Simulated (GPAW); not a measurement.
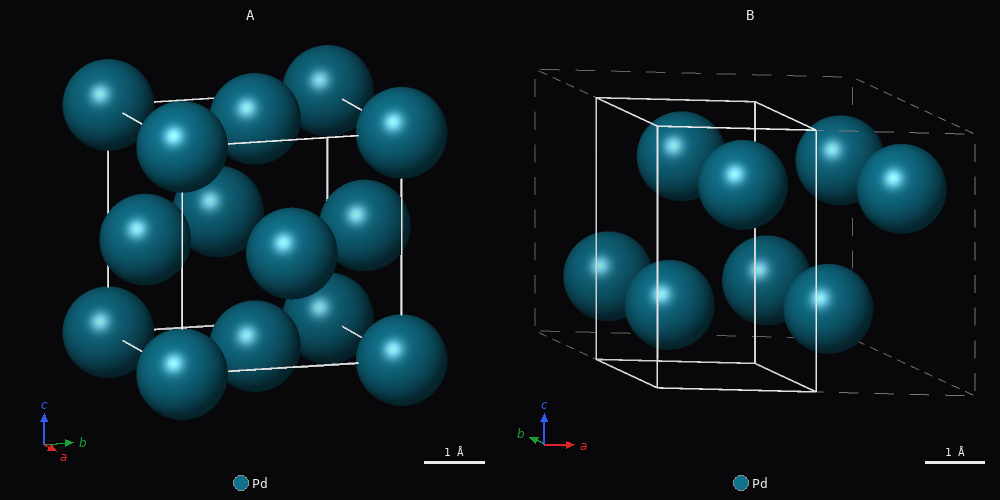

Two structures of Pd, each relaxed (cell and atoms) at zero pressure; conventional cells in solid outline, small ones repeated, each panel with its own scale. Alike in all runs: GPAW 26.7.0; functional PBEsol; potentials PAW data sets generated in the run's folder for this functional; cutoff 600 eV; occupations fermi-dirac, width 0.05 eV; no spin polarisation; no spin-orbit coupling.

Question: Give the type and space group of each panel.

Answer: A: face-centred cubic (Cu type), Fm-3m; B: hexagonal close-packed (Mg type), P6₃/mmc.

Question: Which of these is lowest in energy, and how far above it do the others lie?

Answer: A, then B (+56 meV/atom), static energies at zero smearing.

Question: Collect the results in a table.

Answer:
| panel | space group | E − E(lowest) (meV/atom) | volume (Å³/atom) |
| --- | --- | --- | --- |
| A | Fm-3m | 0 | 14.6 |
| B | P6₃/mmc | 56 | 14.7 |

The starts are database entries or structure types tried for this composition, and the most stable form need not be among them.

Caveat: the grids may change between steps.

Timing: of two timed runs behind this (PBEsol cell relaxation), the shorter took 34 s of wall time and the longer 78 s, on one thread of Arm Neoverse V1 or Intel Xeon Platinum 8375C (Ice Lake). The hosts were shared with other jobs.
